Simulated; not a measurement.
Al$_{12}$SiP$_{12}$H$_{4}$: geometry relaxation (part 1 of 4)

System: Al$_{12}$SiP$_{12}$H$_{4}$ (slab, 29 atoms in the cell).
Method: DFT PBE+D3(BJ), scalar-relativistic, plane waves, PAW, no spin polarisation.

The structure derives from an entry of the Crystallography Open Database. The input holds or restrains some coordinates. Forces given for the steps count only the free coordinates. It belongs to a series of runs on one base structure; here: 1 SiH4 a cell, inverted, over a top Al site.

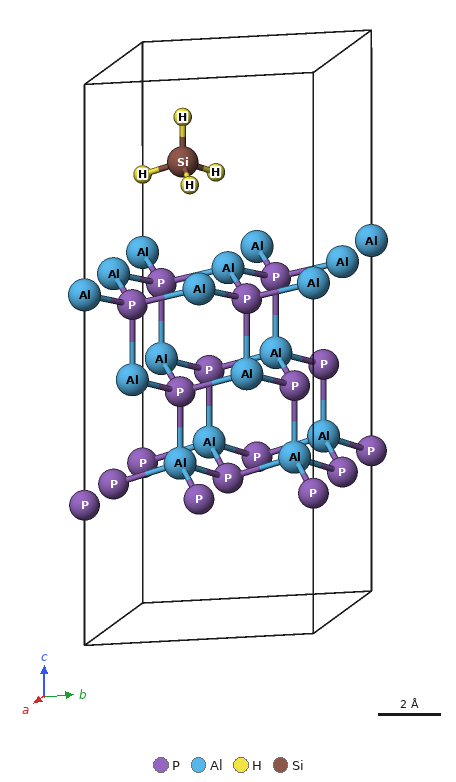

**Figure 1.** The structure as given in the input (ball-and-stick view of the cell of the calculation, with the vacuum cut short, seen slightly off an axis). An atom can appear more than once, as a periodic image.

### The input
```yaml
crystal:
  lattice:
    - [7.7102570176, 0.0, 0.0]
    - [-3.8551285088, 6.6772784469, 0.0]
    - [0.0, 0.0, 27.0685233045]
  atoms:
    - { symbol: P, position: [0.5, 0.0, 0.2955462294] }
    - { symbol: P, position: [0.5, 0.5, 0.2955462294] }
    - { symbol: P, position: [0.0, 0.0, 0.2955462294] }
    - { symbol: P, position: [0.0, 0.5, 0.2955462294] }
    - { symbol: Al, position: [0.1666666667, 0.8333333333, 0.3246178121] }
    - { symbol: Al, position: [0.1666666667, 0.3333333333, 0.3246178121] }
    - { symbol: Al, position: [0.6666666667, 0.8333333333, 0.3246178121] }
    - { symbol: Al, position: [0.6666666667, 0.3333333333, 0.3246178121] }
    - { symbol: P, position: [0.6666666667, 0.8333333333, 0.41183256] }
    - { symbol: P, position: [0.6666666667, 0.3333333333, 0.41183256] }
    - { symbol: P, position: [0.1666666667, 0.8333333333, 0.41183256] }
    - { symbol: P, position: [0.1666666667, 0.3333333333, 0.41183256] }
    - { symbol: Al, position: [0.3333333333, 0.6666666667, 0.4372943306] }
    - { symbol: Al, position: [0.3333333333, 0.1666666667, 0.4372943306] }
    - { symbol: Al, position: [0.8333333333, 0.6666666667, 0.4372943306] }
    - { symbol: Al, position: [0.8333333333, 0.1666666667, 0.4372943306] }
    - { symbol: P, position: [0.8333333333, 0.6666666667, 0.5288234051] }
    - { symbol: P, position: [0.8333333333, 0.1666666667, 0.5288234051] }
    - { symbol: P, position: [0.3333333333, 0.6666666667, 0.5288234051] }
    - { symbol: P, position: [0.3333333333, 0.1666666667, 0.5288234051] }
    - { symbol: Al, position: [0.5, 0.5, 0.5516516818] }
    - { symbol: Al, position: [0.5, 0.0, 0.5516516818] }
    - { symbol: Al, position: [0.0, 0.5, 0.5516516818] }
    - { symbol: Al, position: [0.0, 0.0, 0.5516516818] }
    - { symbol: H, position: [0.1239287872, 0.2069395429, 0.7199726481] }
    - { symbol: Si, position: [0.1239287872, 0.2069395429, 0.6652965957] }
    - { symbol: H, position: [0.0, 0.0, 0.646595908] }
    - { symbol: H, position: [0.0409281518, 0.3308671728, 0.646595908] }
    - { symbol: H, position: [0.330871667, 0.289944021, 0.646595908] }
basis:
  ecutwfc: 420
kpoints:
  mp_grid: { grid: [3, 3, 1] }
hamiltonian:
  xc: pbe
  dispersion: d3bj
scf:
  occupations: { method: gaussian, width: 0.05 }
output:
  forces: true
  eigenvalues: true
  write_density: true
  write_potential: true
  elf: true
  volumetric_format: npy
relax:
  adjacent_minimum: "off"
  f_tol: 0.04
  max_steps: 100
  constraints: [{ sites: [0, 1, 2, 3, 4, 5, 6, 7, 8, 9, 10, 11] }]
efield:
  axis: 3
  dipole_correction: true
  ramp_width: 0.04
```

Command:
```bash
dft run input.yaml --threads 2 --pin off --max-ram 6144MiB --backend cpu --events-out ev --progress --plain --runs-dir out
```

### Output
```
Engine: dft, aarch64-unknown-linux-gnu
Pseudopotentials: kind: paw
Pseudopotential: P, paw, valence charge 5, recommended cutoff 420 eV (normal), P.paw
Pseudopotential: Al, paw, valence charge 3, recommended cutoff 420 eV (normal), Al.paw
Pseudopotential: H, paw, valence charge 1, recommended cutoff 420 eV (normal), H.paw
Pseudopotential: Si, paw, valence charge 4, recommended cutoff 420 eV (normal), Si.paw
Functional definition: PBE
  parameter kappa = 0.804
  parameter beta = 0.06672455060314922
  exchange = pbe_x(kappa = kappa, mu = beta*pi^2/3)
  correlation = pbe_c(beta = beta)
Crystal: 29 atoms, lattice volume = 1393.583 Å³
Basis set: ecut = 420 eV, 27181 PW (Γ), exchange–correlation on 108×108×384 points (8 copies of the dense FFT grid, shifted against one another)
Bands: 81, of which v1, the nominal top of the filled ones, is band 52 counted from 1 (51 counted from 0)
Symmetry: 1 space group operations
Space group: P1 (ITA 1), of the structure as read, at distance tolerance 1.1e-4 Å
k-points: 5 of 9 (time reversal used)
Non-local potential: P, projectors of the file, l = 0: 2, l = 1: 2, l = 2: 2
Non-local potential: Al, projectors of the file, l = 0: 2, l = 1: 2, l = 2: 1
Non-local potential: H, projectors of the file, l = 0: 2, l = 1: 1
Non-local potential: Si, projectors of the file, l = 0: 2, l = 1: 2, l = 2: 2
PAW form: soft (Blöchl's): semilocal exchange-correlation on the pseudo side does not see the compensation charge
PAW one-centre angular grid: P, 110 points (default); XC on 64 Gauss nodes
PAW one-centre angular grid: Al, 110 points (default); XC on 64 Gauss nodes
PAW one-centre angular grid: H, 110 points (default); XC on 64 Gauss nodes
PAW one-centre angular grid: Si, 110 points (default); XC on 64 Gauss nodes
Initial density: superposition of atomic densities (neutral atoms: chi_scale 0, normalization atom), corrected by the library's trained network
Initial wavefunctions: pseudopotential atomic-orbital guess
Functional: x = pbe(κ = 0.804, μ = 0.2195149727645171), c = pbe(β = 0.06672455060314922)
SCF iter   1: F=—  HF=-16228.360281 eV  |F-HF|=—  |Δ(HF+E_count)|=         —  Δρ=3.16e-3  dr2=5.10e0  ethr=1.77e-3  p=0.707 e·Å  D=9.18e-2 V/Å  ΔV_dip=-2.49 eV  dr2_dipole=2.69e0  V_vac-E_F(+/−)=3.71/6.20 eV  ⟨swp⟩=9.0  Hψ=2437  notcnv=0  defer=72
efield: sawtooth ramp at fractional position 0.9878 (placed from the atoms, in the widest stretch of the axis that holds none; the zero of the levels goes with the place), width 0.0400; the density the first Hamiltonian is built on has a dipole p = 0.707 e·Å; the dipole correction subtracts the counter field D = 9.18e-2 V/Å, which shifts the + side's vacuum level by -2.49 eV against the − side's; the planar-averaged density in the ramp window peaks in size at 2.5e-5 e/Å³
preconditioner: auto → LDOS  [metal: Δε(μ)=0.036 eV  Ē_g=8.043 eV  σ=0.050 eV  W_gap=0.37  n_scr=122 (ndim 8)  ℏωp=10.1 eV  f_vac=0.541  D(μ)=9.07/eV (n_scr^D=38)  β→1.0]
SCF iter   2: F=—  HF=-16228.449868 eV  |F-HF|=—  |Δ(HF+E_count)|=   8.96e-2  Δρ=8.54e-3  dr2=2.00e1  ethr=1.77e-3  p=1.037 e·Å  D=1.35e-1 V/Å  ΔV_dip=-3.65 eV  dr2_dipole=9.61e0  V_vac-E_F(+/−)=2.86/6.51 eV  ⟨swp⟩=2.8  Hψ=499  notcnv=0  defer=108  recentre
SCF iter   3: F=—  HF=-16228.227117 eV  |F-HF|=—  |Δ(HF+E_count)|=   2.23e-1  Δρ=1.57e-3  dr2=1.23e0  ethr=1.77e-3  p=0.810 e·Å  D=1.05e-1 V/Å  ΔV_dip=-2.85 eV  dr2_dipole=6.72e-1  V_vac-E_F(+/−)=3.37/6.22 eV  ⟨swp⟩=1.4  Hψ=439  notcnv=0  defer=86
SCF iter   4: F=—  HF=-16228.172862 eV  |F-HF|=—  |Δ(HF+E_count)|=   5.43e-2  Δρ=4.80e-4  dr2=2.18e-2  ethr=1.19e-3  p=0.938 e·Å  D=1.22e-1 V/Å  ΔV_dip=-3.30 eV  dr2_dipole=7.65e-3  V_vac-E_F(+/−)=3.00/6.30 eV  ⟨swp⟩=2.0  Hψ=349  notcnv=0  defer=92
SCF iter   5: F=—  HF=-16228.173309 eV  |F-HF|=—  |Δ(HF+E_count)|=   4.47e-4  Δρ=4.49e-4  dr2=3.88e-2  ethr=2.09e-5  p=0.967 e·Å  D=1.26e-1 V/Å  ΔV_dip=-3.40 eV  dr2_dipole=1.98e-2  V_vac-E_F(+/−)=2.90/6.30 eV  ⟨swp⟩=2.8  Hψ=638  notcnv=0  defer=106
SCF iter   6: F=—  HF=-16228.172686 eV  |F-HF|=—  |Δ(HF+E_count)|=   6.23e-4  Δρ=7.90e-5  dr2=2.55e-4  ethr=2.09e-5  p=0.953 e·Å  D=1.24e-1 V/Å  ΔV_dip=-3.35 eV  dr2_dipole=3.30e-5  V_vac-E_F(+/−)=2.93/6.28 eV  ⟨swp⟩=1.2  Hψ=325  notcnv=0  defer=106
SCF iter   7: F=—  HF=-16228.172676 eV  |F-HF|=—  |Δ(HF+E_count)|=   1.01e-5  Δρ=3.31e-5  dr2=1.43e-4  ethr=2.45e-7  p=0.952 e·Å  D=1.24e-1 V/Å  ΔV_dip=-3.34 eV  dr2_dipole=7.19e-5  V_vac-E_F(+/−)=2.93/6.28 eV  ⟨swp⟩=2.0  Hψ=560  notcnv=0  defer=106
SCF iter   8: F=-16228.172675 eV  HF=-16228.172677 eV  |F-HF|=2.62e-6  |Δ(HF+E_count)|=   1.51e-6  Δρ=1.15e-5  dr2=5.44e-6  ethr=3.85e-8  p=0.953 e·Å  D=1.24e-1 V/Å  ΔV_dip=-3.35 eV  dr2_dipole=2.99e-7  V_vac-E_F(+/−)=2.93/6.28 eV  ⟨swp⟩=33.8  Hψ=5847  notcnv=0
SCF 1 converged in 8 iterations: F = -16228.172675 eV  dr2 = 5.44e-6
  greatest PAW one-centre occupation: 0.798 electrons in one spin orbital (limit 2), on the P atom at site 0 (counted from 0), in its partial waves of l = 0
relax step   1: F+E_penalty+E_count = -16228.17267462 eV  Δ(F+E_penalty+E_count) = +0.000e0 eV  max|allowed force component| = 4.233e-1 eV/Å  Δτ_max = 0.0000 Å  (8 SCF iters, dr2 threshold 4.00e-5 eV, accepted)
Initial density: handed on by an earlier stage of this run
Initial wavefunctions: those handed on with the density
iter 1 solved again at ethr=4.03e-5 eV; its pass at ethr=3.10e-3 eV (dr2=4.19e-2 eV) is discarded
SCF iter   1: F=—  HF=-16228.209459 eV  |F-HF|=—  |Δ(HF+E_count)|=         —  Δρ=1.46e-3  dr2=4.95e-2  ethr=4.03e-5  p=0.953 e·Å  D=1.24e-1 V/Å  ΔV_dip=-3.35 eV  dr2_dipole=7.92e-3  V_vac-E_F(+/−)=2.93/6.28 eV  ⟨swp⟩=2.0  Hψ=1242  notcnv=0  defer=106
efield: sawtooth ramp at fractional position 0.9878 (handed on by an earlier solve), width 0.0400; the density the first Hamiltonian is built on has a dipole p = 0.953 e·Å; the dipole correction subtracts the counter field D = 1.24e-1 V/Å, which shifts the + side's vacuum level by -3.35 eV against the − side's; the planar-averaged density in the ramp window peaks in size at 6.0e-7 e/Å³
preconditioner: auto → LDOS  [insulator: Δε(μ)=0.100 eV  Ē_g=7.938 eV  σ=0.050 eV  W_gap=0.84  n_scr=122 (ndim 8)  ℏωp=10.1 eV  f_vac=0.541  D(μ)=3.41/eV (n_scr^D=4)  ε∞_Penn≈2.6  β→1.0]
SCF iter   2: F=—  HF=-16228.204448 eV  |F-HF|=—  |Δ(HF+E_count)|=   5.01e-3  Δρ=3.52e-4  dr2=2.29e-2  ethr=4.03e-5  p=0.944 e·Å  D=1.23e-1 V/Å  ΔV_dip=-3.32 eV  dr2_dipole=1.08e-2  V_vac-E_F(+/−)=2.95/6.26 eV  ⟨swp⟩=2.0  Hψ=412  notcnv=0  defer=106
SCF iter   3: F=—  HF=-16228.204017 eV  |F-HF|=—  |Δ(HF+E_count)|=   4.31e-4  Δρ=1.41e-4  dr2=3.97e-3  ethr=2.20e-5  p=0.951 e·Å  D=1.23e-1 V/Å  ΔV_dip=-3.34 eV  dr2_dipole=1.70e-3  V_vac-E_F(+/−)=2.94/6.28 eV  ⟨swp⟩=1.0  Hψ=299  notcnv=0  defer=106
SCF iter   4: F=—  HF=-16228.203971 eV  |F-HF|=—  |Δ(HF+E_count)|=   4.58e-5  Δρ=6.89e-5  dr2=7.66e-4  ethr=3.82e-6  p=0.951 e·Å  D=1.23e-1 V/Å  ΔV_dip=-3.34 eV  dr2_dipole=3.10e-4  V_vac-E_F(+/−)=2.93/6.28 eV  ⟨swp⟩=1.0  Hψ=299  notcnv=0  defer=106
SCF iter   5: F=—  HF=-16228.203953 eV  |F-HF|=—  |Δ(HF+E_count)|=   1.90e-5  Δρ=2.01e-5  dr2=7.09e-5  ethr=7.37e-7  p=0.950 e·Å  D=1.23e-1 V/Å  ΔV_dip=-3.34 eV  dr2_dipole=2.90e-5  V_vac-E_F(+/−)=2.93/6.27 eV  ⟨swp⟩=1.2  Hψ=300  notcnv=0  defer=106
SCF iter   6: F=-16228.203950 eV  HF=-16228.203952 eV  |F-HF|=2.02e-6  |Δ(HF+E_count)|=   5.16e-7  Δρ=4.61e-6  dr2=2.00e-6  ethr=1.08e-8  p=0.950 e·Å  D=1.23e-1 V/Å  ΔV_dip=-3.34 eV  dr2_dipole=7.36e-7  V_vac-E_F(+/−)=2.93/6.27 eV  ⟨swp⟩=23.6  Hψ=4619  notcnv=0
SCF 2 converged in 6 iterations: F = -16228.203950 eV  dr2 = 2.00e-6
relax step   2: F+E_penalty+E_count = -16228.20394997 eV  Δ(F+E_penalty+E_count) = -3.128e-2 eV  max|allowed force component| = 1.802e-1 eV/Å  Δτ_max = 0.0461 Å  (6 SCF iters, dr2 threshold 1.12e-5 eV, accepted)
[... from here on the SCF iterations and repeated set-up lines of each step are left out, up to the last step ...]
SCF 3 converged in 9 iterations: F = -16228.280864 eV  dr2 = 4.94e-7
relax step   3: F+E_penalty+E_count = -16228.28086353 eV  Δ(F+E_penalty+E_count) = -7.691e-2 eV  max|allowed force component| = 2.913e-1 eV/Å  Δτ_max = 0.1937 Å  (9 SCF iters, dr2 threshold 2.03e-6 eV, accepted)
SCF 4 converged in 9 iterations: F = -16228.375801 eV  dr2 = 5.39e-6
relax step   4: F+E_penalty+E_count = -16228.37580114 eV  Δ(F+E_penalty+E_count) = -9.494e-2 eV  max|allowed force component| = 3.728e-1 eV/Å  Δτ_max = 0.1943 Å  (9 SCF iters, dr2 threshold 1.54e-5 eV, accepted)
SCF 5 converged in 8 iterations: F = -16228.500409 eV  dr2 = 5.80e-5
relax step   5: F+E_penalty+E_count = -16228.50040931 eV  Δ(F+E_penalty+E_count) = -1.246e-1 eV  max|allowed force component| = 3.692e-1 eV/Å  Δτ_max = 0.1950 Å  (8 SCF iters, dr2 threshold 1.00e-4 eV, accepted)
SCF 6 converged in 8 iterations: F = -16228.657270 eV  dr2 = 2.84e-5
relax step   6: F+E_penalty+E_count = -16228.65727028 eV  Δ(F+E_penalty+E_count) = -1.569e-1 eV  max|allowed force component| = 3.244e-1 eV/Å  Δτ_max = 0.1908 Å  (8 SCF iters, dr2 threshold 1.00e-4 eV, accepted)
SCF 7 converged in 9 iterations: F = -16228.730063 eV  dr2 = 1.73e-5
relax step   7: F+E_penalty+E_count = -16228.73006314 eV  Δ(F+E_penalty+E_count) = -7.279e-2 eV  max|allowed force component| = 2.263e-1 eV/Å  Δτ_max = 0.1952 Å  (9 SCF iters, dr2 threshold 8.13e-5 eV, accepted)
SCF 8 converged in 8 iterations: F = -16228.732399 eV  dr2 = 2.24e-5
relax step   8: F+E_penalty+E_count = -16228.73239915 eV  Δ(F+E_penalty+E_count) = -2.336e-3 eV  max|allowed force component| = 3.908e-1 eV/Å  Δτ_max = 0.1896 Å  (8 SCF iters, dr2 threshold 2.49e-5 eV, accepted)
SCF 9 converged in 7 iterations: F = -16228.744226 eV  dr2 = 1.63e-5
relax step   9: F+E_penalty+E_count = -16228.74422596 eV  Δ(F+E_penalty+E_count) = -1.183e-2 eV  max|allowed force component| = 2.068e-1 eV/Å  Δτ_max = 0.2000 Å  (7 SCF iters, dr2 threshold 7.43e-5 eV, accepted)
SCF 10 converged in 9 iterations: F = -16228.704852 eV  dr2 = 5.43e-6
relax step  10: F+E_penalty+E_count = -16228.70485181 eV  Δ(F+E_penalty+E_count) = +3.937e-2 eV  max|allowed force component| = 4.422e-1 eV/Å  Δτ_max = 0.1550 Å  (9 SCF iters, dr2 threshold 1.20e-5 eV, rejected (line search))
SCF 11 converged in 13 iterations: F = -16228.762810 eV  dr2 = 3.20e-8
relax step  11: F+E_penalty+E_count = -16228.76280993 eV  Δ(F+E_penalty+E_count) = -1.858e-2 eV  max|allowed force component| = 3.240e-2 eV/Å  Δτ_max = 0.0753 Å  (13 SCF iters, accepted)
SCF 12 converged in 9 iterations: F = -16228.766236 eV  dr2 = 8.31e-8
relax step  12: F+E_penalty+E_count = -16228.76623626 eV  Δ(F+E_penalty+E_count) = -3.426e-3 eV  max|allowed force component| = 3.223e-2 eV/Å  Δτ_max = 0.0859 Å  (9 SCF iters, accepted)
SCF 13 converged in 11 iterations: F = -16228.769461 eV  dr2 = 5.74e-8
relax step  13: F+E_penalty+E_count = -16228.76946127 eV  Δ(F+E_penalty+E_count) = -3.225e-3 eV  max|allowed force component| = 3.815e-2 eV/Å  Δτ_max = 0.1463 Å  (11 SCF iters, accepted)
SCF 14 converged in 11 iterations: F = -16228.772454 eV  dr2 = 5.80e-8
relax step  14: F+E_penalty+E_count = -16228.77245359 eV  Δ(F+E_penalty+E_count) = -2.992e-3 eV  max|allowed force component| = 5.896e-2 eV/Å  Δτ_max = 0.1950 Å  (11 SCF iters, accepted)
SCF 15 converged in 6 iterations: F = -16228.774022 eV  dr2 = 3.29e-6
relax step  15: F+E_penalty+E_count = -16228.77402212 eV  Δ(F+E_penalty+E_count) = -1.569e-3 eV  max|allowed force component| = 6.850e-2 eV/Å  Δτ_max = 0.1722 Å  (6 SCF iters, dr2 threshold 3.48e-6 eV, accepted)
SCF 16 converged in 6 iterations: F = -16228.774663 eV  dr2 = 3.26e-6
relax step  16: F+E_penalty+E_count = -16228.77466319 eV  Δ(F+E_penalty+E_count) = -6.411e-4 eV  max|allowed force component| = 4.406e-2 eV/Å  Δτ_max = 0.0461 Å  (6 SCF iters, dr2 threshold 4.69e-6 eV, accepted)
SCF iter   1: F=—  HF=-16228.778784 eV  |F-HF|=—  |Δ(HF+E_count)|=         —  Δρ=1.61e-3  dr2=2.19e-2  ethr=2.09e-4  p=0.808 e·Å  D=1.05e-1 V/Å  ΔV_dip=-2.84 eV  dr2_dipole=1.40e-5  V_vac-E_F(+/−)=3.49/6.33 eV  ⟨swp⟩=3.0  Hψ=792  notcnv=0  defer=116
efield: sawtooth ramp at fractional position 0.9878 (handed on by an earlier solve), width 0.0400; the density the first Hamiltonian is built on has a dipole p = 0.808 e·Å; the dipole correction subtracts the counter field D = 1.05e-1 V/Å, which shifts the + side's vacuum level by -2.84 eV against the − side's; the planar-averaged density in the ramp window peaks in size at 6.7e-7 e/Å³
preconditioner: auto → LDOS  [metal: Δε(μ)=0.013 eV  Ē_g=8.012 eV  σ=0.050 eV  W_gap=0.15  n_scr=122 (ndim 8)  ℏωp=10.1 eV  f_vac=0.541  D(μ)=39.00/eV (n_scr^D=264)  β→1.0]
SCF iter   2: F=—  HF=-16228.775648 eV  |F-HF|=—  |Δ(HF+E_count)|=   3.14e-3  Δρ=2.98e-4  dr2=2.21e-3  ethr=2.11e-5  p=0.804 e·Å  D=1.04e-1 V/Å  ΔV_dip=-2.83 eV  dr2_dipole=4.34e-5  V_vac-E_F(+/−)=3.51/6.33 eV  ⟨swp⟩=2.0  Hψ=556  notcnv=0  defer=116
SCF iter   3: F=—  HF=-16228.774948 eV  |F-HF|=—  |Δ(HF+E_count)|=   7.00e-4  Δρ=8.70e-5  dr2=1.73e-4  ethr=2.13e-6  p=0.807 e·Å  D=1.05e-1 V/Å  ΔV_dip=-2.84 eV  dr2_dipole=3.32e-6  V_vac-E_F(+/−)=3.49/6.33 eV  ⟨swp⟩=2.4  Hψ=505  notcnv=0  defer=116
SCF iter   4: F=—  HF=-16228.774904 eV  |F-HF|=—  |Δ(HF+E_count)|=   4.38e-5  Δρ=1.76e-5  dr2=1.79e-5  ethr=1.67e-7  p=0.807 e·Å  D=1.05e-1 V/Å  ΔV_dip=-2.84 eV  dr2_dipole=3.33e-6  V_vac-E_F(+/−)=3.49/6.33 eV  ⟨swp⟩=2.0  Hψ=522  notcnv=0  defer=116
SCF iter   5: F=—  HF=-16228.774896 eV  |F-HF|=—  |Δ(HF+E_count)|=   7.91e-6  Δρ=1.13e-5  dr2=9.69e-6  ethr=1.72e-8  p=0.807 e·Å  D=1.05e-1 V/Å  ΔV_dip=-2.84 eV  dr2_dipole=2.12e-6  V_vac-E_F(+/−)=3.49/6.33 eV  ⟨swp⟩=2.0  Hψ=523  notcnv=0  defer=116
SCF iter   6: F=—  HF=-16228.774896 eV  |F-HF|=—  |Δ(HF+E_count)|=   5.68e-7  Δρ=6.67e-6  dr2=4.56e-6  ethr=9.32e-9  p=0.807 e·Å  D=1.05e-1 V/Å  ΔV_dip=-2.84 eV  dr2_dipole=1.27e-6  V_vac-E_F(+/−)=3.49/6.33 eV  ⟨swp⟩=2.0  Hψ=458  notcnv=0  defer=116
SCF iter   7: F=—  HF=-16228.774896 eV  |F-HF|=—  |Δ(HF+E_count)|=   3.53e-8  Δρ=3.62e-6  dr2=1.34e-6  ethr=4.39e-9  p=0.808 e·Å  D=1.05e-1 V/Å  ΔV_dip=-2.84 eV  dr2_dipole=3.07e-7  V_vac-E_F(+/−)=3.49/6.33 eV  ⟨swp⟩=1.2  Hψ=290  notcnv=0  defer=116
SCF iter   8: F=—  HF=-16228.774896 eV  |F-HF|=—  |Δ(HF+E_count)|=   5.80e-8  Δρ=2.54e-6  dr2=5.60e-7  ethr=1.29e-9  p=0.808 e·Å  D=1.05e-1 V/Å  ΔV_dip=-2.84 eV  dr2_dipole=8.04e-8  V_vac-E_F(+/−)=3.49/6.33 eV  ⟨swp⟩=1.4  Hψ=291  notcnv=0  defer=116
SCF iter   9: F=—  HF=-16228.774896 eV  |F-HF|=—  |Δ(HF+E_count)|=   1.46e-8  Δρ=1.63e-6  dr2=1.76e-7  ethr=5.39e-10  p=0.808 e·Å  D=1.05e-1 V/Å  ΔV_dip=-2.84 eV  dr2_dipole=1.04e-8  V_vac-E_F(+/−)=3.49/6.33 eV  ⟨swp⟩=2.0  Hψ=332  notcnv=0  defer=116
SCF iter  10: F=-16228.774896 eV  HF=-16228.774896 eV  |F-HF|=1.67e-8  |Δ(HF+E_count)|=   1.83e-8  Δρ=9.12e-7  dr2=4.53e-8  ethr=9.62e-11  p=0.808 e·Å  D=1.05e-1 V/Å  ΔV_dip=-2.84 eV  dr2_dipole=1.45e-9  V_vac-E_F(+/−)=3.49/6.33 eV  ⟨swp⟩=23.0  Hψ=3984  notcnv=0
SCF 17 converged in 10 iterations: F = -16228.774896 eV  dr2 = 4.53e-8
relax step  17: F+E_penalty+E_count = -16228.77489576 eV  Δ(F+E_penalty+E_count) = -2.326e-4 eV  max|allowed force component| = 1.622e-2 eV/Å  Δτ_max = 0.0557 Å  (10 SCF iters, accepted)
```

Run time: the PBE+D3(BJ) relaxation behind this (29 atoms in its input) took 15 min (wall time) on 2 threads of Arm Neoverse V1, with a peak memory of 1.9 GiB. The host was shared, so the time is rough. The program was a development build.
